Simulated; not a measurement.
A periodic structure is given below.

```
Ta
1.0
     0.00000   -2.08780   -2.08780
    -2.08780    0.00000   -2.08780
     2.08780    2.08780   -4.17559
Ta
2
Direct
  0.00000 0.00000 0.00000
  0.50047 0.49834 0.50000
```

**Characterise the structure given above.**

The element is tantalum. Within 0.01 Å the space group is Fm-3m (No. 225), face-centred cubic: face-centred cubic (Cu type). The cell holds two atoms. Ta is linked to twelve Ta in a cuboctahedral arrangement at 2.95 Å. The bonds build a three-dimensional framework.

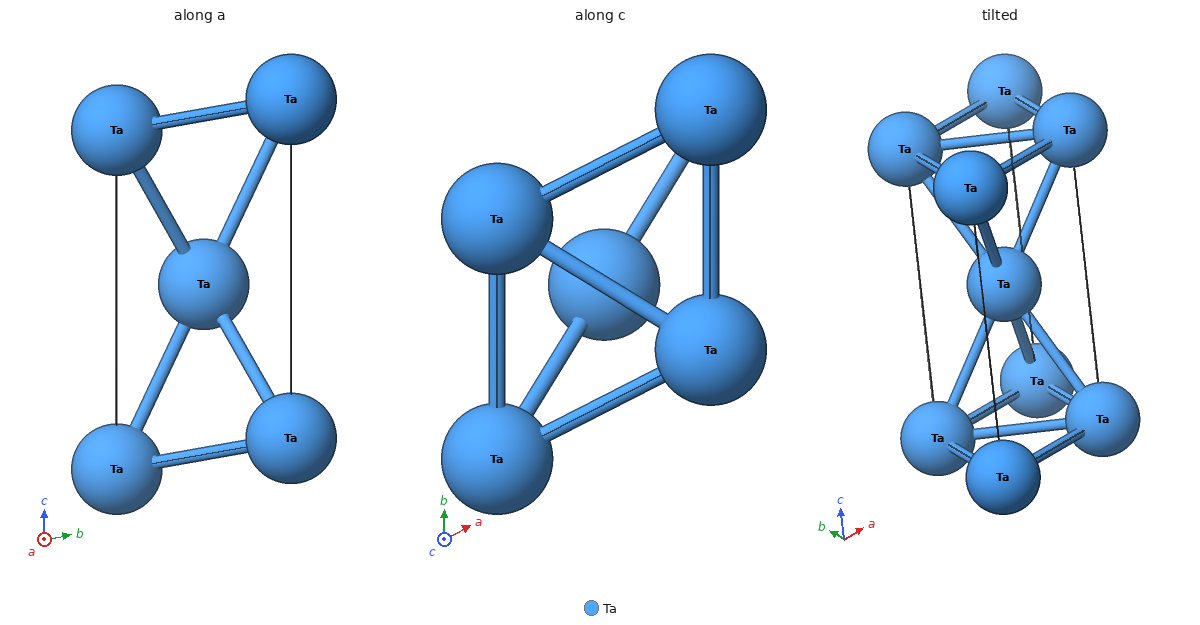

The crystal in a ball-and-stick representation, seen along the a axis, along the c axis and slightly off an axis. Thin lines show the unit cell, with boundary atoms drawn in all their periodic places. Colours: tantalum blue.

Provenance: a structure as deposited in the Crystallography Open Database. The cell was then strained or its atoms displaced on purpose. The atoms were relaxed in a fixed cell with DFT PBEsol, scalar-relativistic, plane waves, PAW.

The PBEsol relaxation behind this (2 atoms in its input) took 68 s of wall time on 2 threads of Arm Neoverse V1, with a peak memory of 0.77 GiB. Command: `dft run input.yaml --threads 2 --pin off --max-ram 5120MiB --backend cpu --events-out ev --progress --plain --runs-dir out`. The host was shared with other jobs. The program was a development build.
